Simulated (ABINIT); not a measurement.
**Single-point calculation of InAs (part 2 of 2)**

Continued. System: InAs (P6₃mc, 4 atoms in the cell). Method: Kohn-Sham DFT of a periodic cell, PBE, PseudoDojo NC SR PBE v0.5 standard, no spin polarisation (ABINIT 10.8.3); cutoff 1034.03 eV, 5×5×3 k-mesh, fermi-dirac of 0.05 eV. The structure derives from a Materials Project entry.

Geometry of the input (Å; fractional positions):
```
4.3114  0.0000  0.0000
-2.1557  3.7338  0.0000
0.0000  0.0000  7.0888
In 0.3333  0.6667  0.0006
In 0.6667  0.3333  0.5006
As 0.3333  0.6667  0.3749
As 0.6667  0.3333  0.8749
```

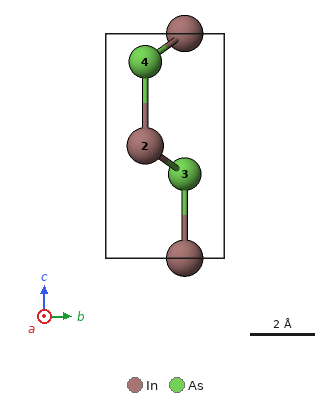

Fig. 1: The structure (ball-and-stick view of the cell of the calculation, along the a axis; atoms are numbered from 1 in the order of the input).

Output, continued:
```
 Mean square residual over all n,k,spin=   48.259E-08; max=  16.331E-05
   0.0000  0.0000  0.0000    1  1.43419E-12 kpt; spin; max resid(k); each band:
  2.62E-18 5.02E-18 3.00E-18 3.00E-18 1.27E-18 2.36E-18 1.74E-18 1.74E-18
  1.93E-18 2.09E-18 2.60E-17 1.05E-17 3.67E-18 3.65E-18 2.05E-18 2.44E-18
  3.80E-18 3.92E-18 2.35E-18 3.56E-18 1.62E-16 1.59E-16 1.71E-16 1.25E-15
  9.11E-16 5.52E-16 3.56E-16 6.47E-16 5.68E-16 3.11E-16 5.16E-14 1.43E-13
  1.43E-12 3.19E-15
   0.2000  0.0000  0.0000    1  6.02786E-07 kpt; spin; max resid(k); each band:
  4.44E-18 2.68E-18 2.89E-18 3.35E-18 2.34E-18 1.23E-18 2.18E-18 1.42E-18
  1.94E-18 1.89E-18 2.69E-17 1.16E-17 9.45E-18 3.81E-18 1.70E-18 3.61E-18
  3.46E-18 4.02E-18 3.47E-18 2.23E-18 1.52E-16 1.64E-16 3.04E-16 1.19E-15
  3.37E-16 1.08E-15 1.19E-15 5.60E-16 5.39E-16 5.17E-16 3.80E-15 1.30E-14
  9.92E-14 6.03E-07
   0.4000  0.0000  0.0000    1  1.11702E-08 kpt; spin; max resid(k); each band:
  3.90E-18 3.32E-18 2.72E-18 3.10E-18 3.43E-18 1.23E-18 2.45E-18 2.08E-18
  1.74E-18 1.38E-18 2.68E-17 2.16E-17 8.96E-18 4.15E-18 1.45E-18 4.27E-18
  3.79E-18 3.21E-18 3.15E-18 2.29E-18 1.97E-16 2.19E-16 2.85E-16 1.19E-16
  1.50E-15 6.22E-16 7.80E-16 1.45E-15 4.26E-16 3.79E-16 6.57E-16 4.40E-15
  6.41E-15 1.12E-08
   0.2000  0.2000  0.0000    1  5.74644E-11 kpt; spin; max resid(k); each band:
  2.80E-18 3.57E-18 3.05E-18 2.72E-18 2.49E-18 1.34E-18 2.05E-18 2.10E-18
  1.60E-18 1.73E-18 2.80E-17 1.99E-17 3.46E-18 7.05E-18 3.85E-18 2.29E-18
  3.57E-18 3.08E-18 3.67E-18 2.57E-18 1.67E-16 2.57E-16 2.09E-16 2.02E-16
  8.36E-16 1.18E-15 8.68E-16 6.94E-16 1.97E-15 4.82E-16 1.47E-15 8.60E-16
  2.77E-12 5.75E-11
   0.4000  0.2000  0.0000    1  7.47255E-08 kpt; spin; max resid(k); each band:
  2.85E-18 3.85E-18 3.61E-18 2.47E-18 2.83E-18 1.55E-18 1.96E-18 2.06E-18
  1.72E-18 1.43E-18 2.63E-17 2.51E-17 3.63E-18 8.44E-18 1.76E-18 4.52E-18
  4.04E-18 3.31E-18 3.01E-18 2.48E-18 9.23E-17 1.45E-16 1.65E-16 1.53E-16
  1.11E-15 5.11E-16 1.17E-15 7.72E-16 1.24E-15 5.00E-15 4.76E-15 8.11E-13
  5.61E-13 7.47E-08
   0.0000  0.0000  0.3333    1  3.04591E-08 kpt; spin; max resid(k); each band:
  2.69E-18 4.88E-18 2.30E-18 1.54E-18 2.88E-18 2.88E-18 1.83E-18 1.83E-18
  1.95E-18 1.91E-18 2.24E-17 1.47E-17 3.33E-18 3.38E-18 2.71E-18 2.35E-18
  3.88E-18 3.84E-18 3.40E-18 2.29E-18 1.67E-16 3.69E-16 2.67E-16 3.03E-16
  5.21E-16 1.34E-15 1.03E-15 6.31E-16 5.17E-16 3.29E-16 4.20E-14 1.82E-08
  3.05E-08 2.00E-12
   0.2000  0.0000  0.3333    1  5.98037E-09 kpt; spin; max resid(k); each band:
  3.41E-18 4.13E-18 2.69E-18 2.72E-18 2.30E-18 1.69E-18 1.98E-18 2.03E-18
  1.47E-18 1.87E-18 2.36E-17 1.71E-17 6.35E-18 3.49E-18 1.93E-18 4.23E-18
  3.59E-18 4.21E-18 3.54E-18 2.10E-18 1.58E-16 3.01E-16 2.39E-16 2.17E-16
  7.51E-16 9.37E-16 1.59E-15 6.86E-16 7.33E-16 3.87E-15 6.60E-15 3.82E-13
  3.77E-09 5.98E-09
   0.4000  0.0000  0.3333    1  1.01358E-09 kpt; spin; max resid(k); each band:
  3.39E-18 4.05E-18 3.04E-18 2.37E-18 3.37E-18 1.24E-18 2.02E-18 1.94E-18
  1.73E-18 1.40E-18 2.56E-17 2.29E-17 7.00E-18 3.78E-18 5.61E-18 1.65E-18
  3.88E-18 3.49E-18 3.52E-18 2.13E-18 1.55E-16 2.98E-16 3.18E-16 2.07E-16
  1.12E-15 1.21E-15 1.04E-15 6.77E-16 5.32E-16 5.07E-16 6.07E-15 4.27E-15
  2.27E-12 1.01E-09
   0.2000  0.2000  0.3333    1  1.72659E-08 kpt; spin; max resid(k); each band:
  3.46E-18 3.61E-18 2.71E-18 2.50E-18 2.46E-18 1.48E-18 1.91E-18 1.99E-18
  1.74E-18 1.79E-18 2.56E-17 2.22E-17 3.22E-18 6.15E-18 5.21E-18 2.70E-18
  3.60E-18 3.40E-18 3.10E-18 2.41E-18 1.91E-16 2.91E-16 2.56E-16 2.41E-16
  1.57E-15 8.09E-16 1.10E-15 6.99E-16 4.82E-16 1.30E-15 4.20E-14 5.74E-12
  1.05E-08 1.73E-08
   0.4000  0.2000  0.3333    1  1.63306E-04 kpt; spin; max resid(k); each band:
  3.47E-18 3.52E-18 2.81E-18 2.72E-18 2.45E-18 2.18E-18 1.85E-18 2.00E-18
  1.65E-18 1.78E-18 2.57E-17 2.45E-17 3.38E-18 6.27E-18 4.76E-18 3.45E-18
  3.24E-18 3.43E-18 2.80E-18 3.03E-18 1.53E-16 1.75E-16 2.64E-16 2.22E-16
  8.67E-16 9.89E-16 1.36E-15 7.95E-16 3.06E-15 2.17E-15 3.14E-15 1.16E-15
  4.18E-13 1.63E-04
 reduced coordinates (array xred) for    4 atoms
       0.333333333333      0.666666666667      0.000588140000
       0.666666666667      0.333333333333      0.500588140000
       0.333333333333      0.666666666667      0.374911860000
       0.666666666667      0.333333333333      0.874911860000
 rms dE/dt=  3.4749E-03; max dE/dt=  6.0025E-03; dE/dt below (all hartree)
    1       0.000000000000      0.000000000000     -0.006034894907
    2       0.000000000000      0.000000000000     -0.006034894907
    3      -0.000000000000     -0.000000000000      0.006002494198
    4       0.000000000000      0.000000000000      0.006002494198

 cartesian coordinates (angstrom) at end:
    1     -0.00000000000000     2.48918777771247     0.00416919835102
    2      2.15569985025000     1.24459388885624     3.54856198835102
    3     -0.00000000000000     2.48918777771247     2.65766978693898
    4      2.15569985025000     1.24459388885624     6.20206257693898

 cartesian forces (hartree/bohr) at end:
    1     -0.00000000000000    -0.00000000000000     0.00044929501090
    2     -0.00000000000000    -0.00000000000000     0.00044929501090
    3      0.00000000000000     0.00000000000000    -0.00044929501090
    4     -0.00000000000000    -0.00000000000000    -0.00044929501090
 frms,max,avg= 2.5940060E-04 4.4929501E-04   0.000E+00  0.000E+00  1.209E-06 h/b

 cartesian forces (eV/Angstrom) at end:
    1     -0.00000000000000    -0.00000000000000     0.02310367838278
    2     -0.00000000000000    -0.00000000000000     0.02310367838278
    3      0.00000000000000     0.00000000000000    -0.02310367838278
    4     -0.00000000000000    -0.00000000000000    -0.02310367838278
 frms,max,avg= 1.3338915E-02 2.3103678E-02   0.000E+00  0.000E+00  6.219E-05 e/A
 length scales=  8.147364653266  8.147364653266 13.395863311484 bohr
              =  4.311399700500  4.311399700500  7.088785580000 angstroms
 Fermi (or HOMO) energy (hartree) =   0.14376   Average Vxc (hartree)=  -0.34446
 Eigenvalues (hartree) for nkpt=  10  k points:
 kpt#   1, nband= 34, wtk=  0.01333, kpt=  0.0000  0.0000  0.0000 (reduced coord)
  -1.14446   -1.14446   -1.14432   -1.14432   -1.14432   -1.14432   -1.14406   -1.14406
  -1.14406   -1.14406   -0.39087   -0.38698   -0.38684   -0.38684   -0.38619   -0.38619
  -0.38332   -0.38332   -0.38257   -0.38257   -0.28738   -0.23718   -0.06478    0.10638
   0.10638    0.13036    0.13983    0.14333    0.14333    0.16785    0.28087    0.28087
   0.29155    0.33719
      occupation numbers for kpt#   1
   2.00000    2.00000    2.00000    2.00000    2.00000    2.00000    2.00000    2.00000
   2.00000    2.00000    2.00000    2.00000    2.00000    2.00000    2.00000    2.00000
   2.00000    2.00000    2.00000    2.00000    2.00000    2.00000    2.00000    2.00000
   2.00000    1.99864    1.78981    1.11653    1.11653    0.00000    0.00000    0.00000
   0.00000    0.00000
 kpt#   2, nband= 34, wtk=  0.08000, kpt=  0.2000  0.0000  0.0000 (reduced coord)
  -1.14446   -1.14446   -1.14433   -1.14433   -1.14432   -1.14432   -1.14406   -1.14406
  -1.14406   -1.14405   -0.39157   -0.38835   -0.38655   -0.38641   -0.38561   -0.38559
  -0.38350   -0.38325   -0.38286   -0.38247   -0.27494   -0.22906   -0.06044    0.03980
   0.04929    0.08684    0.12296    0.12939    0.20122    0.21489    0.27913    0.30049
   0.30235    0.34689
      occupation numbers for kpt#   2
   2.00000    2.00000    2.00000    2.00000    2.00000    2.00000    2.00000    2.00000
   2.00000    2.00000    2.00000    2.00000    2.00000    2.00000    2.00000    2.00000
   2.00000    2.00000    2.00000    2.00000    2.00000    2.00000    2.00000    2.00000
   2.00000    2.00000    1.99998    1.99920    0.00000    0.00000    0.00000    0.00000
   0.00000    0.00000
 kpt#   3, nband= 34, wtk=  0.08000, kpt=  0.4000  0.0000  0.0000 (reduced coord)
  -1.14446   -1.14446   -1.14433   -1.14433   -1.14433   -1.14432   -1.14406   -1.14406
  -1.14405   -1.14405   -0.39257   -0.39066   -0.38600   -0.38593   -0.38477   -0.38465
  -0.38379   -0.38326   -0.38286   -0.38225   -0.24613   -0.21759   -0.06666   -0.02654
   0.01658    0.06401    0.08380    0.10999    0.20495    0.21779    0.27904    0.31336
   0.32134    0.36852
      occupation numbers for kpt#   3
   2.00000    2.00000    2.00000    2.00000    2.00000    2.00000    2.00000    2.00000
   2.00000    2.00000    2.00000    2.00000    2.00000    2.00000    2.00000    2.00000
   2.00000    2.00000    2.00000    2.00000    2.00000    2.00000    2.00000    2.00000
   2.00000    2.00000    2.00000    2.00000    0.00000    0.00000    0.00000    0.00000
   0.00000    0.00000
 kpt#   4, nband= 34, wtk=  0.08000, kpt=  0.2000  0.2000  0.0000 (reduced coord)
  -1.14446   -1.14446   -1.14433   -1.14433   -1.14432   -1.14432   -1.14406   -1.14406
  -1.14405   -1.14405   -0.39222   -0.39017   -0.38615   -0.38593   -0.38502   -0.38500
  -0.38352   -0.38333   -0.38291   -0.38245   -0.25363   -0.21874   -0.06161   -0.00756
   0.02322    0.04458    0.09347    0.09765    0.24163    0.25893    0.27638    0.28549
   0.33073    0.34079
      occupation numbers for kpt#   4
   2.00000    2.00000    2.00000    2.00000    2.00000    2.00000    2.00000    2.00000
   2.00000    2.00000    2.00000    2.00000    2.00000    2.00000    2.00000    2.00000
   2.00000    2.00000    2.00000    2.00000    2.00000    2.00000    2.00000    2.00000
   2.00000    2.00000    2.00000    2.00000    0.00000    0.00000    0.00000    0.00000
   0.00000    0.00000
 kpt#   5, nband= 34, wtk=  0.08000, kpt=  0.4000  0.2000  0.0000 (reduced coord)
  -1.14446   -1.14446   -1.14433   -1.14433   -1.14432   -1.14432   -1.14406   -1.14406
  -1.14406   -1.14405   -0.39235   -0.39137   -0.38611   -0.38546   -0.38479   -0.38465
  -0.38357   -0.38320   -0.38299   -0.38243   -0.23141   -0.21798   -0.06232   -0.04340
   0.01656    0.04142    0.06698    0.07325    0.24786    0.26533    0.26555    0.33248
   0.33402    0.37333
      occupation numbers for kpt#   5
   2.00000    2.00000    2.00000    2.00000    2.00000    2.00000    2.00000    2.00000
   2.00000    2.00000    2.00000    2.00000    2.00000    2.00000    2.00000    2.00000
   2.00000    2.00000    2.00000    2.00000    2.00000    2.00000    2.00000    2.00000
   2.00000    2.00000    2.00000    2.00000    0.00000    0.00000    0.00000    0.00000
   0.00000    0.00000
 kpt#   6, nband= 34, wtk=  0.02667, kpt=  0.0000  0.0000  0.3333 (reduced coord)
  -1.14446   -1.14445   -1.14432   -1.14432   -1.14432   -1.14432   -1.14406   -1.14406
  -1.14406   -1.14406   -0.38994   -0.38800   -0.38671   -0.38671   -0.38638   -0.38638
  -0.38311   -0.38311   -0.38273   -0.38273   -0.27773   -0.25366   -0.02935    0.04803
   0.11423    0.11423    0.13241    0.13241    0.17777    0.19120    0.29205    0.29205
   0.29365    0.31863
      occupation numbers for kpt#   6
   2.00000    2.00000    2.00000    2.00000    2.00000    2.00000    2.00000    2.00000
   2.00000    2.00000    2.00000    2.00000    2.00000    2.00000    2.00000    2.00000
   2.00000    2.00000    2.00000    2.00000    2.00000    2.00000    2.00000    2.00000
   2.00000    2.00000    1.99586    1.99586    0.00000    0.00000    0.00000    0.00000
   0.00000    0.00000
 kpt#   7, nband= 34, wtk=  0.16000, kpt=  0.2000  0.0000  0.3333 (reduced coord)
  -1.14446   -1.14446   -1.14433   -1.14432   -1.14432   -1.14432   -1.14406   -1.14406
  -1.14406   -1.14405   -0.39081   -0.38923   -0.38627   -0.38622   -0.38582   -0.38582
  -0.38332   -0.38305   -0.38300   -0.38266   -0.26602   -0.24389   -0.03339    0.01674
   0.05828    0.09557    0.10155    0.11635    0.21075    0.22824    0.27324    0.29848
   0.32083    0.32389
      occupation numbers for kpt#   7
   2.00000    2.00000    2.00000    2.00000    2.00000    2.00000    2.00000    2.00000
   2.00000    2.00000    2.00000    2.00000    2.00000    2.00000    2.00000    2.00000
   2.00000    2.00000    2.00000    2.00000    2.00000    2.00000    2.00000    2.00000
   2.00000    2.00000    2.00000    2.00000    0.00000    0.00000    0.00000    0.00000
   0.00000    0.00000
 kpt#   8, nband= 34, wtk=  0.16000, kpt=  0.4000  0.0000  0.3333 (reduced coord)
  -1.14446   -1.14446   -1.14433   -1.14433   -1.14432   -1.14431   -1.14406   -1.14406
  -1.14405   -1.14405   -0.39208   -0.39112   -0.38579   -0.38561   -0.38516   -0.38502
  -0.38352   -0.38320   -0.38275   -0.38245   -0.23993   -0.22577   -0.06314   -0.04398
   0.04731    0.07334    0.09250    0.09572    0.18785    0.21152    0.26498    0.28643
   0.34458    0.36641
      occupation numbers for kpt#   8
   2.00000    2.00000    2.00000    2.00000    2.00000    2.00000    2.00000    2.00000
   2.00000    2.00000    2.00000    2.00000    2.00000    2.00000    2.00000    2.00000
   2.00000    2.00000    2.00000    2.00000    2.00000    2.00000    2.00000    2.00000
   2.00000    2.00000    2.00000    2.00000    0.00000    0.00000    0.00000    0.00000
   0.00000    0.00000
 kpt#   9, nband= 34, wtk=  0.16000, kpt=  0.2000  0.2000  0.3333 (reduced coord)
  -1.14446   -1.14446   -1.14433   -1.14433   -1.14432   -1.14432   -1.14406   -1.14406
  -1.14405   -1.14405   -0.39169   -0.39065   -0.38585   -0.38583   -0.38528   -0.38520
  -0.38335   -0.38333   -0.38282   -0.38265   -0.24643   -0.22930   -0.05207   -0.02686
   0.05131    0.05376    0.07771    0.09956    0.21693    0.25715    0.28514    0.29692
   0.32357    0.32358
      occupation numbers for kpt#   9
   2.00000    2.00000    2.00000    2.00000    2.00000    2.00000    2.00000    2.00000
   2.00000    2.00000    2.00000    2.00000    2.00000    2.00000    2.00000    2.00000
   2.00000    2.00000    2.00000    2.00000    2.00000    2.00000    2.00000    2.00000
   2.00000    2.00000    2.00000    2.00000    0.00000    0.00000    0.00000    0.00000
   0.00000    0.00000
 kpt#  10, nband= 34, wtk=  0.16000, kpt=  0.4000  0.2000  0.3333 (reduced coord)
  -1.14446   -1.14445   -1.14433   -1.14433   -1.14432   -1.14432   -1.14406   -1.14406
  -1.14405   -1.14405   -0.39204   -0.39155   -0.38570   -0.38543   -0.38512   -0.38497
  -0.38339   -0.38314   -0.38289   -0.38265   -0.22795   -0.22116   -0.06623   -0.05703
   0.02950    0.05576    0.06879    0.08913    0.21792    0.24326    0.28796    0.29134
   0.31942    0.37371
      occupation numbers for kpt#  10
   2.00000    2.00000    2.00000    2.00000    2.00000    2.00000    2.00000    2.00000
   2.00000    2.00000    2.00000    2.00000    2.00000    2.00000    2.00000    2.00000
   2.00000    2.00000    2.00000    2.00000    2.00000    2.00000    2.00000    2.00000
   2.00000    2.00000    2.00000    2.00000    0.00000    0.00000    0.00000    0.00000
   0.00000    0.00000
 Total charge density [el/Bohr^3]
)     Maximum=    2.4088E+00  at reduced coord.    0.6667    0.3333    0.9250
)Next maximum=    2.4088E+00  at reduced coord.    0.3333    0.6667    0.4250
)     Minimum=    1.5275E-04  at reduced coord.    0.3333    0.6667    0.3750
)Next minimum=    1.5275E-04  at reduced coord.    0.6667    0.3333    0.8750
   Integrated=    5.6000E+01

--- !EnergyTerms
iteration_state     : {dtset: 1, }
comment             : Components of total free energy in Hartree
kinetic             :  2.36124328487040E+02
hartree             :  1.06253845956907E+02
xc                  : -8.76267223455703E+01
Ewald energy        : -1.83252608033133E+02
psp_core            :  7.88801253002768E+00
local_psp           : -2.90243686824008E+02
non_local_psp       : -1.34212296718139E+02
internal            : -3.45069126946875E+02
'-kT*entropy'       : -8.80069399365806E-05
total_energy        : -3.45069214953815E+02
total_energy_eV     : -9.38981168970570E+03
band_energy         : -3.10938607284623E+01
...

 Cartesian components of stress tensor (hartree/bohr^3)
  sigma(1 1)= -5.28580203E-05  sigma(3 2)=  0.00000000E+00
  sigma(2 2)= -5.28580207E-05  sigma(3 1)=  0.00000000E+00
  sigma(3 3)= -4.63798799E-05  sigma(2 1)=  0.00000000E+00

-Cartesian components of stress tensor (GPa)         [Pressure=  1.4916E+00 GPa]
- sigma(1 1)= -1.55513665E+00  sigma(3 2)=  0.00000000E+00
- sigma(2 2)= -1.55513666E+00  sigma(3 1)=  0.00000000E+00
- sigma(3 3)= -1.36454318E+00  sigma(2 1)=  0.00000000E+00

== END DATASET(S) ==============================================================
================================================================================

 -outvars: echo values of variables after computation  --------
            acell      8.1473646533E+00  8.1473646533E+00  1.3395863311E+01 Bohr
           etotal     -3.4506921495E+02
            fcart     -0.0000000000E+00 -0.0000000000E+00  4.4929501090E-04
                      -0.0000000000E+00 -0.0000000000E+00  4.4929501090E-04
                       5.2878845374E-28  9.1588846832E-28 -4.4929501090E-04
                      -5.2878845374E-28 -9.1588846832E-28 -4.4929501090E-04
            rprim      1.0000000000E+00  0.0000000000E+00  0.0000000000E+00
                      -5.0000000000E-01  8.6602540380E-01  0.0000000000E+00
                       0.0000000000E+00  0.0000000000E+00  1.0000000000E+00
           strten     -5.2858020291E-05 -5.2858020657E-05 -4.6379879926E-05
                       0.0000000000E+00  0.0000000000E+00  0.0000000000E+00
           xangst     -1.4429571639E-18  2.4891877777E+00  4.1691983510E-03
                       2.1556998503E+00  1.2445938889E+00  3.5485619884E+00
                      -1.4429571639E-18  2.4891877777E+00  2.6576697869E+00
                       2.1556998503E+00  1.2445938889E+00  6.2020625769E+00
             xred      3.3333333333E-01  6.6666666667E-01  5.8814000000E-04
                       6.6666666667E-01  3.3333333333E-01  5.0058814000E-01
                       3.3333333333E-01  6.6666666667E-01  3.7491186000E-01
                       6.6666666667E-01  3.3333333333E-01  8.7491186000E-01
 Calculation completed.
```

Launch command: `mpirun --bind-to none -np 4 abinit run.abi > log 2>&1`.
